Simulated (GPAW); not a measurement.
System: wurtzite InP, space group P6_3mc (No. 186), 4 atoms in the cell; a = 4.168 Å, c = 6.840 Å (hexagonal axes). Starting point: PBEsol, PAW data sets generated in the run's folder for this functional, no spin polarisation, no spin-orbit coupling, 4×4×2 k mesh, 450 eV cutoff, Fermi-Dirac smearing of 0.001 eV (GPAW 26.7.0). Many-body step: G0W0 with response cutoff 80 eV, frequency model plasmon pole and response bands 167, extrapolated in the response cutoff.

In PBEsol the smallest gap over these k points is 0.55 eV, with direct gaps of 0.55 eV at Γ.

### What does G0W0 give?

Over the k points that were corrected, the smallest gap goes from 0.55 eV in PBEsol (direct at Γ) to 1.20 eV in G0W0 (direct at Γ), a change of +0.65 eV (+119 %). The quasiparticle weight (renormalisation factor) lies between 0.77 and 0.79 for the top filled and first empty levels.

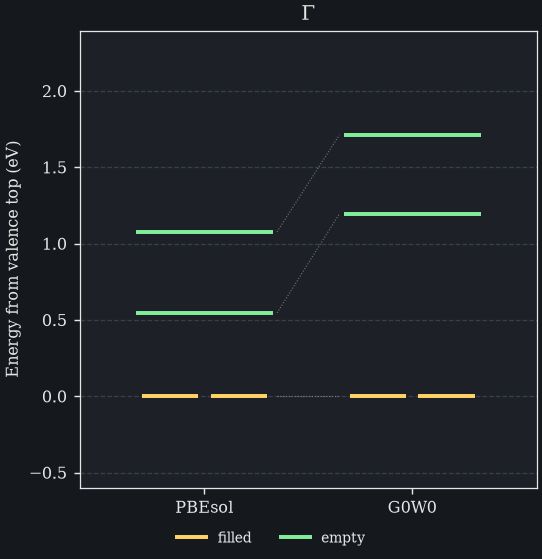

Levels at Γ in PBEsol and in G0W0, each set counted from its own valence top.

```
k point  PBEsol direct gap (eV)  G0W0 direct gap (eV)
      Γ                    0.55                  1.20
```

The k mesh is coarse (spacing up to 0.46 Å⁻¹), so the values aren't converged. The quasiparticle gap is taken among the few k points that were corrected. The long-wavelength limit can be off by a per cent or two. Spin-orbit coupling is left out, which matters for In. The usual form of InP is zincblende. The mesh is finite, so these values aren't fully converged.

The GPAW run behind this (4 atoms in its input) needed 4.3 min (wall time) on one thread of Arm Neoverse V2. The host was shared with other jobs.
